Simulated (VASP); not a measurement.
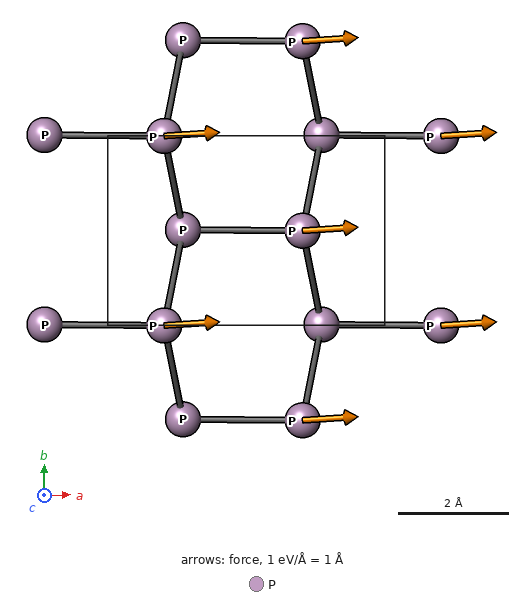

Starting geometry of crystalline P (set up in P-1) with the computed forces as orange arrows. A ball-and-stick model of the conventional cell (2 times the calculation's cell), seen along the c axis. Lengths and directions refer to the drawn axes.

The run lets the atoms move in a fixed cell, from a rattled start. 1 atoms are held fixed.

Method: Kohn-Sham DFT of a periodic cell, PBE, VASP PAW PBE potentials, recommended in VASP.

The input:
```
ALGO = Normal
EDIFF = 1E-7
EDIFFG = -0.02
ENCUT = 520
GGA = PE
IBRION = 2
ISIF = 2
ISMEAR = 0
LASPH = True
LCHARG = False
LREAL = False
LWAVE = False
NELM = 80
NSW = 60
PREC = Accurate
SIGMA = 0.01
```

Launched with:
```bash
cat potpaw_PBE.64/P/POTCAR > POTCAR
mpirun -np 1 vasp_std > vasp.out
```

Question: What follows when this structure is relaxed?

Answer: It isn't relaxed: the largest force vector, on a P atom, is 1.08 eV/Å. The atoms end up moving mostly along the starting forces (cosine between the two patterns 0.99). The largest move is that of a P atom, 0.13 Å roughly along [1 0 1]. The cell doesn't change. Some distances before and after: P–P 2.182 → 2.303 Å, P–P 2.320 → 2.306 Å, P–P 2.294 → 2.304 Å. Bond angles that change, for instance: P–P–P 100.9° → 97.0°, P–P–P 100.1° → 97.0°. The space group (tolerance 0.01 Å) goes from P-1 (No. 2) to R-3m (No. 166). After 8 geometry steps the energy has fallen by 29.7 meV per atom. Largest force component: 0.81 eV/Å at the start, 0.012 eV/Å at the end.

Run time: the PBE relaxation behind this (2 atoms in its input) took 3.7 min of wall time on one MPI rank of AMD EPYC 9R45 (Zen 5). The host was shared with other jobs.
